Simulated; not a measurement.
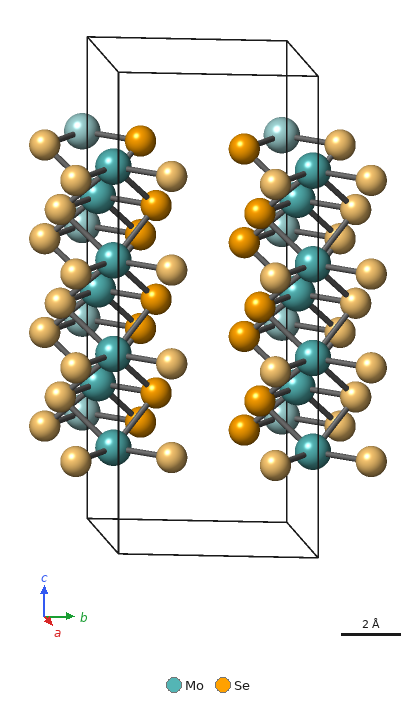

Figure 1. The structure (ball-and-stick view of the cell of the calculation, with the vacuum cut short, seen slightly off an axis; neighbours outside the cell are drawn fainter). An atom can appear more than once, as a periodic image.

## Single-point calculation of MoSe2 (part 1 of 2)

MoSe2 (slab, 21 atoms in the cell), computed with DFT PBEsol, scalar-relativistic, plane waves, PAW, no spin polarisation.

The structure derives from an entry of the Crystallography Open Database. It belongs to a series of runs on one base structure; here: (1 1 0) slab cut from the bulk. Figures and captions count atoms from 1; the log counts them from 0 in places.

**Input file**
```yaml
crystal:
  lattice:
    - [5.6673725651, 0.0, 0.0]
    - [1.8891241884, 6.5652401496, 0.0]
    - [0.0, 0.0, 24.8161772282]
  atoms:
    - { symbol: Mo, position: [0.8331692701, 0.0004921898, 0.302222213] }
    - { symbol: Se, position: [0.2509601332, 0.7471196005, 0.302222213] }
    - { symbol: Se, position: [0.0821039301, 0.2536882098, 0.302222213] }
    - { symbol: Mo, position: [0.3331692701, 0.0004921898, 0.368148142] }
    - { symbol: Se, position: [0.7509601332, 0.7471196005, 0.368148142] }
    - { symbol: Se, position: [0.5821039301, 0.2536882098, 0.368148142] }
    - { symbol: Mo, position: [0.8331692701, 0.0004921898, 0.434074071] }
    - { symbol: Se, position: [0.2509601332, 0.7471196005, 0.434074071] }
    - { symbol: Se, position: [0.0821039301, 0.2536882098, 0.434074071] }
    - { symbol: Mo, position: [0.3331692701, 0.0004921898, 0.5] }
    - { symbol: Se, position: [0.7509601332, 0.7471196005, 0.5] }
    - { symbol: Se, position: [0.5821039301, 0.2536882098, 0.5] }
    - { symbol: Mo, position: [0.8331692701, 0.0004921898, 0.565925929] }
    - { symbol: Se, position: [0.2509601332, 0.7471196005, 0.565925929] }
    - { symbol: Se, position: [0.0821039301, 0.2536882098, 0.565925929] }
    - { symbol: Mo, position: [0.3331692701, 0.0004921898, 0.631851858] }
    - { symbol: Se, position: [0.7509601332, 0.7471196005, 0.631851858] }
    - { symbol: Se, position: [0.5821039301, 0.2536882098, 0.631851858] }
    - { symbol: Mo, position: [0.8331692701, 0.0004921898, 0.697777787] }
    - { symbol: Se, position: [0.2509601332, 0.7471196005, 0.697777787] }
    - { symbol: Se, position: [0.0821039301, 0.2536882098, 0.697777787] }
basis:
  ecutwfc: 420
kpoints:
  mp_grid: { grid: [5, 4, 1] }
hamiltonian:
  xc: pbesol
scf:
  occupations: { method: gaussian, width: 0.05 }
output:
  forces: true
  stress: true
  eigenvalues: true
  write_density: true
  write_potential: true
  elf: true
  volumetric_format: npy
efield:
  axis: 3
  dipole_correction: true
  ramp_width: 0.04
```

Machine: 4 threads of Arm Neoverse V2, 24 GiB of memory available, shared host.

Launch command:
```bash
dft run input.yaml --threads 4 --pin off --max-ram 10240MiB --backend cpu --events-out ev --progress --plain --runs-dir out
```

**The program's output**
```
Engine: dft, aarch64-unknown-linux-gnu
Pseudopotentials: kind: paw
Pseudopotential: Mo, paw, valence charge 14, recommended cutoff 420 eV (normal), Mo.paw
Pseudopotential: Se, paw, valence charge 16, recommended cutoff 420 eV (normal), Se.paw
Functional definition: PBEsol
  exchange = pbesol_x
  correlation = pbesol_c
Crystal: 21 atoms, lattice volume = 923.352 Å³
Basis set: ecut = 420 eV, 18099 PW (Γ), exchange–correlation on 80×96×360 points (8 copies of the dense FFT grid, shifted against one another)
Bands: 194, of which v1, the nominal top of the filled ones, is band 161 counted from 1 (160 counted from 0)
Symmetry: 1 space group operations
k-points: 11 of 20 (time reversal used)
Non-local potential: Mo, projectors of the file, l = 0: 3, l = 1: 2, l = 2: 2, l = 3: 1
Non-local potential: Se, projectors of the file, l = 0: 2, l = 1: 2, l = 2: 3, l = 3: 1
PAW form: soft (Blöchl's): semilocal exchange-correlation on the pseudo side does not see the compensation charge
PAW frozen core: Mo, regenerated for the run's functional, and the local potential with it (the file was generated under x = pbe(κ = 0.804, μ = 0.2195149727645171), c = pbe(β = 0.06672455060314922))
PAW frozen core: Se, regenerated for the run's functional, and the local potential with it (the file was generated under x = pbe(κ = 0.804, μ = 0.2195149727645171), c = pbe(β = 0.06672455060314922))
PAW one-centre angular grid: Mo, 590 points (default); XC on 64 Gauss nodes
PAW one-centre angular grid: Se, 590 points (default); XC on 64 Gauss nodes
Initial density: superposition of atomic densities (neutral atoms: chi_scale 0, normalization atom), corrected by the library's trained network
Initial wavefunctions: pseudopotential atomic-orbital guess
Functional: x = pbesol(κ = 0.804, μ = 0.12345679012345678), c = pbesol(β = 0.046)
SCF iter   1: F=—  HF=-110227.345912 eV  |F-HF|=—  |Δ(HF+E_count)|=         —  Δρ=9.01e-3  dr2=1.41e0  ethr=1.77e-3  p=0.000 e·Å  D=7.64e-14 V/Å  ΔV_dip=-0.00 eV  dr2_dipole=8.73e-9  V_vac-E_F(+/−)=4.22/4.22 eV  ⟨swp⟩=6.8  Hψ=7729  notcnv=0  defer=91
efield: sawtooth ramp at fractional position 0.9800 (placed from the atoms, in the widest stretch of the axis that holds none; the zero of the levels goes with the place), width 0.0400; the density the first Hamiltonian is built on has a dipole p = 0.000 e·Å; the dipole correction subtracts the counter field D = 7.64e-14 V/Å, which shifts the + side's vacuum level by -0.00 eV against the − side's; the planar-averaged density in the ramp window peaks in size at 1.7e-5 e/Å³
preconditioner: auto → LDOS  [insulator: Δε(μ)=0.129 eV  Ē_g=7.690 eV  σ=0.050 eV  W_gap=0.93  n_scr=180 (ndim 8)  ℏωp=13.7 eV  f_vac=0.499  D(μ)=0.50/eV (n_scr^D=2)  ε∞_Penn≈4.2  β→1.0]
SCF iter   2: F=—  HF=-110227.390817 eV  |F-HF|=—  |Δ(HF+E_count)|=   4.49e-2  Δρ=8.58e-3  dr2=2.35e0  ethr=4.37e-4  p=0.000 e·Å  D=6.79e-6 V/Å  ΔV_dip=-0.00 eV  dr2_dipole=1.06e-7  V_vac-E_F(+/−)=4.49/4.49 eV  ⟨swp⟩=2.3  Hψ=2992  notcnv=0  defer=305
SCF iter   3: F=—  HF=-110227.254545 eV  |F-HF|=—  |Δ(HF+E_count)|=   1.36e-1  Δρ=5.01e-3  dr2=7.45e-1  ethr=4.37e-4  p=0.000 e·Å  D=3.66e-7 V/Å  ΔV_dip=-0.00 eV  dr2_dipole=1.30e-9  V_vac-E_F(+/−)=4.40/4.40 eV  ⟨swp⟩=2.5  Hψ=2657  notcnv=0  defer=305
SCF iter   4: F=—  HF=-110227.190674 eV  |F-HF|=—  |Δ(HF+E_count)|=   6.39e-2  Δρ=1.27e-3  dr2=5.11e-2  ethr=2.31e-4  p=0.000 e·Å  D=5.56e-7 V/Å  ΔV_dip=-0.00 eV  dr2_dipole=1.94e-9  V_vac-E_F(+/−)=4.42/4.42 eV  ⟨swp⟩=2.0  Hψ=2500  notcnv=0  defer=293
SCF iter   5: F=—  HF=-110227.187847 eV  |F-HF|=—  |Δ(HF+E_count)|=   2.83e-3  Δρ=7.22e-4  dr2=1.46e-2  ethr=1.59e-5  p=0.000 e·Å  D=4.36e-7 V/Å  ΔV_dip=-0.00 eV  dr2_dipole=1.38e-9  V_vac-E_F(+/−)=4.43/4.43 eV  ⟨swp⟩=2.5  Hψ=2402  notcnv=0  defer=293
SCF iter   6: F=—  HF=-110227.187112 eV  |F-HF|=—  |Δ(HF+E_count)|=   7.35e-4  Δρ=2.23e-4  dr2=9.12e-4  ethr=4.53e-6  p=0.000 e·Å  D=3.27e-7 V/Å  ΔV_dip=-0.00 eV  dr2_dipole=8.32e-10  V_vac-E_F(+/−)=4.44/4.44 eV  ⟨swp⟩=2.5  Hψ=2493  notcnv=0  defer=293
SCF iter   7: F=—  HF=-110227.187303 eV  |F-HF|=—  |Δ(HF+E_count)|=   1.91e-4  Δρ=1.29e-4  dr2=2.88e-4  ethr=2.83e-7  p=0.000 e·Å  D=2.55e-7 V/Å  ΔV_dip=-0.00 eV  dr2_dipole=4.36e-10  V_vac-E_F(+/−)=4.44/4.44 eV  ⟨swp⟩=3.0  Hψ=2714  notcnv=0  defer=293
SCF iter   8: F=—  HF=-110227.187378 eV  |F-HF|=—  |Δ(HF+E_count)|=   7.46e-5  Δρ=5.74e-5  dr2=4.06e-5  ethr=8.93e-8  p=0.000 e·Å  D=1.95e-7 V/Å  ΔV_dip=-0.00 eV  dr2_dipole=2.03e-10  V_vac-E_F(+/−)=4.44/4.44 eV  ⟨swp⟩=2.0  Hψ=2381  notcnv=0  defer=293
SCF iter   9: F=—  HF=-110227.187127 eV  |F-HF|=—  |Δ(HF+E_count)|=   2.51e-4  Δρ=1.94e-5  dr2=6.41e-6  ethr=1.26e-8  p=0.000 e·Å  D=1.06e-7 V/Å  ΔV_dip=-0.00 eV  dr2_dipole=6.47e-11  V_vac-E_F(+/−)=4.44/4.44 eV  ⟨swp⟩=2.0  Hψ=2717  notcnv=0  defer=293
SCF iter  10: F=—  HF=-110227.187132 eV  |F-HF|=—  |Δ(HF+E_count)|=   5.34e-6  Δρ=7.03e-6  dr2=5.30e-7  ethr=1.99e-9  p=0.000 e·Å  D=6.72e-8 V/Å  ΔV_dip=-0.00 eV  dr2_dipole=2.56e-11  V_vac-E_F(+/−)=4.43/4.43 eV  ⟨swp⟩=2.1  Hψ=2495  notcnv=0  defer=293
SCF iter  11: F=—  HF=-110227.187133 eV  |F-HF|=—  |Δ(HF+E_count)|=   1.15e-6  Δρ=3.02e-6  dr2=1.34e-7  ethr=1.65e-10  p=0.000 e·Å  D=5.67e-8 V/Å  ΔV_dip=-0.00 eV  dr2_dipole=1.11e-11  V_vac-E_F(+/−)=4.43/4.43 eV  ⟨swp⟩=2.7  Hψ=2785  notcnv=0  defer=293
SCF iter  12: F=-110227.187134 eV  HF=-110227.187134 eV  |F-HF|=1.89e-8  |Δ(HF+E_count)|=   3.07e-7  Δρ=1.08e-6  dr2=2.53e-8  ethr=3.11e-11  p=0.000 e·Å  D=3.75e-8 V/Å  ΔV_dip=-0.00 eV  dr2_dipole=3.87e-12  V_vac-E_F(+/−)=4.43/4.43 eV  ⟨swp⟩=20.0  Hψ=16859  notcnv=0
SCF 1 converged in 12 iterations: F = -110227.187134 eV  dr2 = 2.53e-8
  greatest PAW one-centre occupation: 1.000 electrons in one spin orbital (limit 2), on the Se atom at site 16 (counted from 0), in its partial waves of l = 2
```

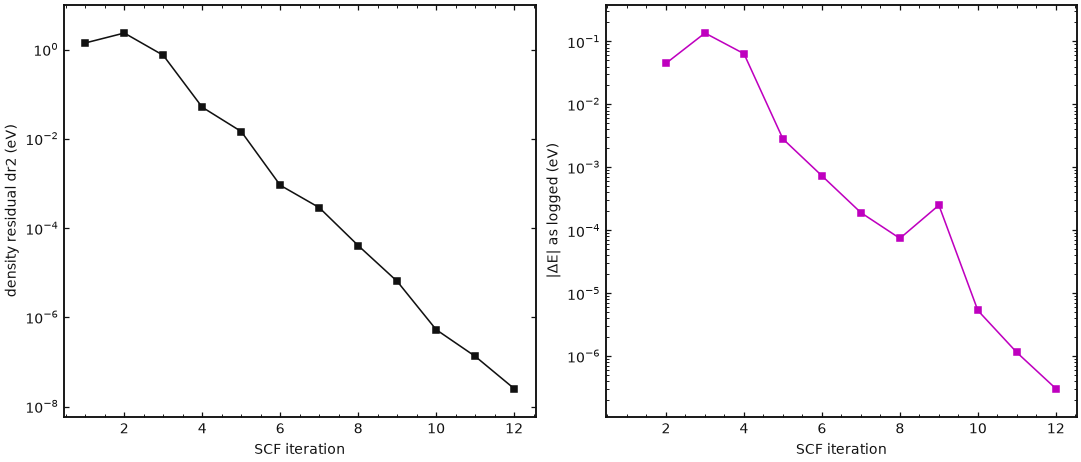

Figure 2. Convergence of the self-consistent field: density residual dr2 and size of the energy change against the SCF iteration. The residual falls almost steadily, with no more than small rises.

```
WARN: The output density's exchange-correlation potential varies sharply where the density is thin. Do not read a vacuum level from v_tot or v_xc, or from such a field of the output density. On a cell that repeats whose density bears no net charge and no dipole along the vacuum's axis use v_es (v_loc + v_h of the components); under efield.dipole_correction with no amplitude use v_es + v_field, which holds any external_charges[].barrier, or the levels of the report's work_function block, which leave it out; under a non-zero efield.amplitude the vacuum is tilted and has no level; on a cell that repeats and bears such a dipole with no correction it is tilted too, and efield.dipole_correction with no amplitude gives each side of its ramp a level where efield: is served; in a cell that repeats whose density bears a net charge (total_charge, or a fill off its count) it is curved and has none; of a slab under crystal.periodic whose density bears no net charge use v_es, which has a level on each side, short of where the two are joined; of another it falls or rises all the way out and has none; of a slab beside external_charges read slab_vacuum_level instead, which it has where they leave it neutral. The grid or the basis barely resolves most such structure, and the values can differ between equally converged runs; as a rule a tighter scf.convergence.dr2_threshold does not remove it. Where the density itself ripples (under the LDA too) a higher basis.ecutwfc lessens it. The files hold the spikes' plane waves up to the density's cutoff. Files: v_tot_of_output_density and the like, and their columns of v_z.tsv (output.write_potential); v_xc_of_output_density and the like, and their columns of v_comp_z.tsv (output.write_potential_components). Measured: with its Gaussian average of σ = 0.25 Å subtracted twice, the exchange-correlation potential is over 0.1 eV at 244 of the grid points where the equally averaged density (valence and model cores) is under 1e-3 e/Å³, and 0.364 eV at the most among them, at an averaged density of 2.3e-8 e/Å³. The input density's (outcome.potential() and, of a run that writes arrays, v_tot and v_xc) is over 0.1 eV, so measured, at 142 points of its own thin density, 0.238 eV at the most. See output.write_potential in the manual, Limitations
SCF converged after 12 iterations
Free energy (F): -110227.187134 eV
Harris-Foulkes:  -110227.187134 eV  (|F-HF|=1.89e-8)
Internal energy: -110227.186205 eV  (E = F + TS)
E sigma→0 (E₀):  -110227.186670 eV
Entropy (-TS):   -0.000928 eV (-0.044 meV/atom)
Fermi energy:    3.280481 eV
Dipole field:    D = -0.000001 V/Å  (p = -0.000006 e·Å, saw-weighted, corrected)
Work function:   Φ+ = 4.4339 eV   Φ− = 4.4339 eV
Levels:          The Fermi level and band energies are counted from a zero that moves with the ramp; work functions are not
--- Per-component energies (eV) ---
  E_band       = -8629.777718
  E_kinetic    = 4745.213076
  E_local      = -347591.457955  (includes V_loc(G=0)·N_el)
  E_nonlocal   = -7273.153497
  E_hartree    = 171214.903970
  E_xc         = -2718.675465
  E_vxc        = -2965.960257  (∫ρ·V_xc dr)
  E_paw        = -48161.050563  (= ΣΔE_a)
  E_vpaw       = 2025.835634  (= ΣTr[D̂ρ^β])
  E_aug_tail   = -0.008149  (compensation charges beyond the density's cutoff)
  E_efield     = 0.000000  (sawtooth field / dipole correction)
  E_vefield    = 0.000000  (∫n·V_field dr)
  E_ewald      = 119541.458975
  E_core_change = 15.583401  (= ΣΔE_core)
  E_smearing   = -0.000928  (= −TS)
  E_closure    = 0.000000  (closes the sum)
  Σ components = -110227.187134   (vs F -110227.187134, Δ=0.00e0)
--- Forces (eV/Å), atoms counted from 1 ---
  atom   1  Mo     0.91827542    -0.02473089     1.94578248
  atom   2  Se    -0.65196704     0.60182706    -0.54523670
  atom   3  Se    -0.62146250    -0.62663434    -0.47878583
  atom   4  Mo     0.51006391     0.06868842     0.01317246
  atom   5  Se    -0.03236217     0.19948958    -0.48839936
  atom   6  Se    -0.05385632    -0.21618860    -0.48933471
  atom   7  Mo    -0.10557772    -0.00002681     0.12993303
  atom   8  Se     0.05236599     0.00140015    -0.01471692
  atom   9  Se     0.02960669    -0.00475189    -0.01390523
  atom  10  Mo    -0.20183219     0.02102974     0.00000068
  atom  11  Se     0.05405771    -0.03583121     0.00000032
  atom  12  Se     0.05760283     0.01669917     0.00000031
  atom  13  Mo    -0.10557779    -0.00002678    -0.12993233
  atom  14  Se     0.05236548     0.00140077     0.01471660
  atom  15  Se     0.02960619    -0.00475251     0.01390491
  atom  16  Mo     0.51006410     0.06868839    -0.01317235
  atom  17  Se    -0.03236186     0.19949021     0.48839886
  atom  18  Se    -0.05385599    -0.21618922     0.48933421
  atom  19  Mo     0.91827509    -0.02473086    -1.94578257
  atom  20  Se    -0.65196718     0.60182708     0.54523686
  atom  21  Se    -0.62146268    -0.62663441     0.47878599
  max |Σ_I F_I| component: 4.31e-5 eV/Å
--- Stress (GPa, compression-positive) ---
       -2.025278      -0.030756      -0.000000
       -0.030756      -1.327897       0.000000
       -0.000000       0.000000      -0.532308
  P = ⅓ Tr σ = -1.2952 GPa (-12.952 kbar)
--- Band table (eV; the first three rows and the last of 11) ---
```

The PBEsol single point behind this (21 atoms in its input) took 93 s of wall time on 4 threads of Arm Neoverse V2. The machine was shared, so the time is rough. The program was a development build.
